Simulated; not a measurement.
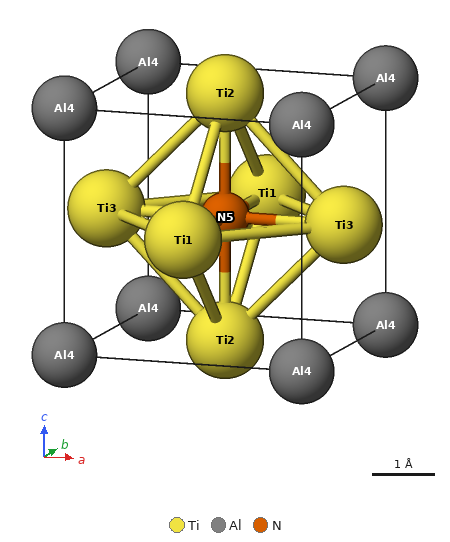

Fig. 1: The input geometry of the first run (ball-and-stick view of the cell of the calculation, seen slightly off an axis; atoms are numbered from 1 in the order of the input).

## Two runs on Ti3AlN

System: Ti3AlN (5 atoms in the cell).
Method of the first run: DFT PBEsol, scalar-relativistic, plane waves, PAW, no spin polarisation.

The structure derives from a Materials Project entry. Text and figures count atoms from 1; the logs count them from 0 in places.

### The input, the first run
```yaml
crystal:
  lattice:
    - [4.0862844527, 0.0, 0.0]
    - [0.0, 4.0862844527, 0.0]
    - [0.0, 0.0, 4.0862844527]
  atoms:
    - { symbol: Ti, position: [0.5, 0.0, 0.5] }
    - { symbol: Ti, position: [0.5, 0.5, 0.0] }
    - { symbol: Ti, position: [0.0, 0.5, 0.5] }
    - { symbol: Al, position: [0.0, 0.0, 0.0] }
    - { symbol: "N", position: [0.5, 0.5, 0.5] }
basis:
  ecutwfc: 420
kpoints:
  mp_grid: { grid: [10, 10, 10] }
hamiltonian:
  xc: pbesol
scf:
  occupations: { method: gaussian, width: 0.1 }
output:
  forces: true
  stress: true
  eigenvalues: true
```

Command:
```bash
dft run input.yaml --threads 1 --pin off --max-ram 2560MiB --backend cpu --events-out ev --progress --plain --runs-dir out
```

Hardware: 1 thread of Arm Neoverse V1, 24 GiB of memory available, shared host.

### Output, shortened to warnings, some set-up lines, iterations and results (the first run)
```
Basis set: ecut = 420 eV, 1357 PW (Γ), exchange–correlation on 60×60×60 points (8 copies of the dense FFT grid, shifted against one another)
Symmetry: 48 space group operations
k-points: 56 of 1000
Initial density: superposition of atomic densities (neutral atoms: chi_scale 0, normalization atom), corrected by the library's trained network
[...]
SCF iter   1: F=—  HF=-8329.948747 eV  |F-HF|=—  |Δ(HF+E_count)|=         —  Δρ=9.29e-3  dr2=4.22e-2  ethr=1.77e-3  ⟨swp⟩=4.8  Hψ=6365  notcnv=0
SCF iter   2: F=—  HF=-8329.936555 eV  |F-HF|=—  |Δ(HF+E_count)|=   1.22e-2  Δρ=3.28e-3  dr2=4.82e-3  ethr=9.59e-5  ⟨swp⟩=2.0  Hψ=2230  notcnv=0
SCF iter   3: F=—  HF=-8329.935041 eV  |F-HF|=—  |Δ(HF+E_count)|=   1.51e-3  Δρ=8.70e-4  dr2=6.95e-4  ethr=1.09e-5  ⟨swp⟩=2.6  Hψ=2662  notcnv=0
SCF iter   4: F=—  HF=-8329.934872 eV  |F-HF|=—  |Δ(HF+E_count)|=   1.69e-4  Δρ=2.74e-4  dr2=8.10e-5  ethr=1.58e-6  ⟨swp⟩=2.0  Hψ=1792  notcnv=0
SCF iter   5: F=—  HF=-8329.934750 eV  |F-HF|=—  |Δ(HF+E_count)|=   1.22e-4  Δρ=6.47e-5  dr2=3.69e-6  ethr=1.84e-7  ⟨swp⟩=2.0  Hψ=2006  notcnv=0
SCF iter   6: F=—  HF=-8329.934749 eV  |F-HF|=—  |Δ(HF+E_count)|=   9.95e-7  Δρ=1.64e-5  dr2=1.19e-7  ethr=8.39e-9  ⟨swp⟩=2.0  Hψ=1954  notcnv=0
SCF iter   7: F=-8329.934749 eV  HF=-8329.934749 eV  |F-HF|=1.27e-9  |Δ(HF+E_count)|=   1.80e-8  Δρ=2.32e-6  dr2=3.19e-9  ethr=2.27e-10  ⟨swp⟩=5.2  Hψ=5202  notcnv=0
SCF 1 converged in 7 iterations: F = -8329.934749 eV  dr2 = 3.19e-9
SCF converged after 7 iterations
Free energy (F): -8329.934749 eV
Harris-Foulkes:  -8329.934749 eV  (|F-HF|=1.27e-9)
Internal energy: -8329.915380 eV  (E = F + TS)
E sigma→0 (E₀):  -8329.925065 eV
Entropy (-TS):   -0.019369 eV (-3.874 meV/atom)
Fermi energy:    13.436502 eV
--- Per-component energies (eV) ---
  E_band       = -438.124541
  E_kinetic    = 978.657252
  E_local      = -3135.330099  (includes V_loc(G=0)·N_el)
  E_nonlocal   = 83.213424
  E_hartree    = 1322.485516
  E_xc         = -392.667222
  E_vxc        = -474.599130  (∫ρ·V_xc dr)
  E_paw        = -3645.404042  (= ΣΔE_a)
  E_vpaw       = -535.038801  (= ΣTr[D̂ρ^β])
  E_aug_tail   = 0.000431  (compensation charges beyond the density's cutoff)
  E_ewald      = -3541.336030
  E_core_change = 0.465391  (= ΣΔE_core)
  E_smearing   = -0.019369  (= −TS)
  E_closure    = -0.000000  (closes the sum)
  Σ components = -8329.934749   (vs F -8329.934749, Δ=0.00e0)
--- Forces (eV/Å), atoms counted from 1 ---
  atom   1  Ti     0.00000000    -0.00000000    -0.00000000
  atom   2  Ti     0.00000000    -0.00000000     0.00000000
  atom   3  Ti     0.00000000    -0.00000000    -0.00000000
  atom   4  Al    -0.00000000     0.00000000    -0.00000000
  atom   5  N      0.00000000    -0.00000000     0.00000000
  max |Σ_I F_I| component: 1.11e-28 eV/Å
--- Stress (GPa, compression-positive) ---
       -0.045743      -0.000000       0.000000
        0.000000      -0.045743       0.000000
        0.000000       0.000000      -0.045743
  P = ⅓ Tr σ = -0.0457 GPa (-0.457 kbar)
```

The second run used a changed input.

### The two runs side by side

```tsv
quantity	the first run	the second run
outcome	converged	converged
free energy per atom (eV)	−1665.9869	−1665.9772
energy per atom, smearing taken to zero (eV)	−1665.9850	−1665.9753
gap on the mesh (eV)	0.00	0.00
pressure (GPa)	−0.05	5.77
volume per atom (Å³)	13.65	13.24
largest force (eV/Å)	0.000	0.000
SCF iterations	7	7
irreducible k-points	56	126
plane waves at Γ	1357	1333
wall time (shared host)	6.5 s	14 s
```

Which change of the input explains these differences?

The change (lines with − go, lines with + come):
```diff
-    - [0.0, 0.0, 4.0862844527]
+    - [0.0, 0.0, 3.9636959191]
```

With the same functional and potentials, the second run lies 9.7 meV per atom higher. The pressure goes from −0.05 to 5.77 GPa. The volume per atom goes from 13.65 to 13.24 Å³. The number of SCF iterations is the same. The irreducible k-points go from 56 to 126. The plane waves at Γ go from 1357 to 1333. On the same kind of shared host the second run took about 2.2 times as long.

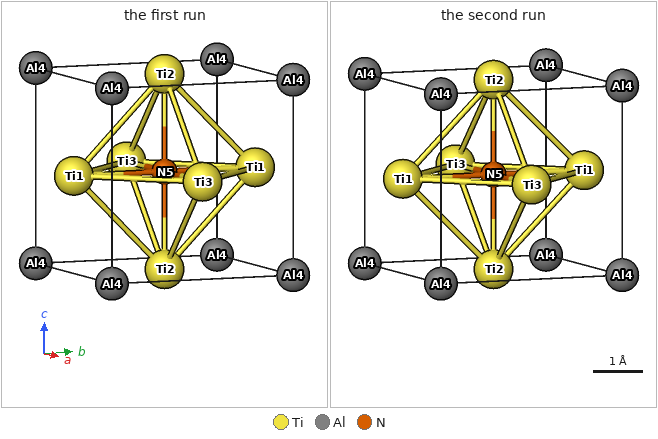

Fig. 2: The two input geometries at one scale (ball-and-stick view of the cell of the calculation, seen slightly off an axis). The atoms keep their places relative to the cell (all moves are under 0.005 Å). Cell: a = b stay at 4.086 Å, c 4.086 → 3.964 Å (−3.0 %). Volume −3.0 %. Among the contacts that change: Ti2–N5 2.043 → 1.982 Å, Ti1–Ti2 2.889 → 2.846 Å.

### Output, shortened to warnings, some set-up lines, iterations and results (the second run)
```
Basis set: ecut = 420 eV, 1333 PW (Γ), exchange–correlation on 60×60×54 points (8 copies of the dense FFT grid, shifted against one another)
Symmetry: 16 space group operations
k-points: 126 of 1000
Initial density: superposition of atomic densities (neutral atoms: chi_scale 0, normalization atom), corrected by the library's trained network
[...]
SCF iter   1: F=—  HF=-8329.901104 eV  |F-HF|=—  |Δ(HF+E_count)|=         —  Δρ=9.89e-3  dr2=4.78e-2  ethr=1.77e-3  ⟨swp⟩=4.8  Hψ=14409  notcnv=0
SCF iter   2: F=—  HF=-8329.888099 eV  |F-HF|=—  |Δ(HF+E_count)|=   1.30e-2  Δρ=3.59e-3  dr2=5.81e-3  ethr=1.09e-4  ⟨swp⟩=2.0  Hψ=5020  notcnv=0  defer=1
SCF iter   3: F=—  HF=-8329.886431 eV  |F-HF|=—  |Δ(HF+E_count)|=   1.67e-3  Δρ=1.04e-3  dr2=9.01e-4  ethr=1.32e-5  ⟨swp⟩=2.4  Hψ=5404  notcnv=0  defer=1
SCF iter   4: F=—  HF=-8329.886214 eV  |F-HF|=—  |Δ(HF+E_count)|=   2.17e-4  Δρ=2.88e-4  dr2=8.14e-5  ethr=2.05e-6  ⟨swp⟩=2.0  Hψ=4185  notcnv=0  defer=1
SCF iter   5: F=—  HF=-8329.886180 eV  |F-HF|=—  |Δ(HF+E_count)|=   3.48e-5  Δρ=7.52e-5  dr2=4.44e-6  ethr=1.85e-7  ⟨swp⟩=2.8  Hψ=6308  notcnv=0  defer=1
SCF iter   6: F=—  HF=-8329.886178 eV  |F-HF|=—  |Δ(HF+E_count)|=   1.20e-6  Δρ=1.68e-5  dr2=1.32e-7  ethr=1.01e-8  ⟨swp⟩=2.0  Hψ=4420  notcnv=0  defer=1
SCF iter   7: F=-8329.886178 eV  HF=-8329.886178 eV  |F-HF|=2.09e-9  |Δ(HF+E_count)|=   2.55e-8  Δρ=3.06e-6  dr2=5.10e-9  ethr=2.27e-10  ⟨swp⟩=5.5  Hψ=11944  notcnv=0
SCF 1 converged in 7 iterations: F = -8329.886178 eV  dr2 = 5.10e-9
SCF converged after 7 iterations
Free energy (F): -8329.886178 eV
Harris-Foulkes:  -8329.886178 eV  (|F-HF|=2.09e-9)
Internal energy: -8329.866700 eV  (E = F + TS)
E sigma→0 (E₀):  -8329.876439 eV
Entropy (-TS):   -0.019479 eV (-3.896 meV/atom)
Fermi energy:    13.896777 eV
--- Per-component energies (eV) ---
  E_band       = -417.253938
  E_kinetic    = 983.038618
  E_local      = -3088.670499  (includes V_loc(G=0)·N_el)
  E_nonlocal   = 83.582935
  E_hartree    = 1308.579833
  E_xc         = -394.057331
  E_vxc        = -476.435879  (∫ρ·V_xc dr)
  E_paw        = -3646.033166  (= ΣΔE_a)
  E_vpaw       = -535.930476  (= ΣTr[D̂ρ^β])
  E_aug_tail   = 0.000463  (compensation charges beyond the density's cutoff)
  E_ewald      = -3576.772943
  E_core_change = 0.465391  (= ΣΔE_core)
  E_smearing   = -0.019479  (= −TS)
  E_closure    = -0.000000  (closes the sum)
  Σ components = -8329.886178   (vs F -8329.886178, Δ=0.00e0)
--- Forces (eV/Å), atoms counted from 1 ---
  atom   1  Ti     0.00000000    -0.00000000    -0.00000000
  atom   2  Ti     0.00000000    -0.00000000    -0.00000000
  atom   3  Ti     0.00000000     0.00000000     0.00000000
  atom   4  Al     0.00000000     0.00000000     0.00000000
  atom   5  N      0.00000000    -0.00000000    -0.00000000
  max |Σ_I F_I| component: 8.60e-29 eV/Å
--- Stress (GPa, compression-positive) ---
        4.487998      -0.000000      -0.000000
       -0.000000       4.487998       0.000000
       -0.000000       0.000000       8.332525
  P = ⅓ Tr σ = 5.7695 GPa (57.695 kbar)
```
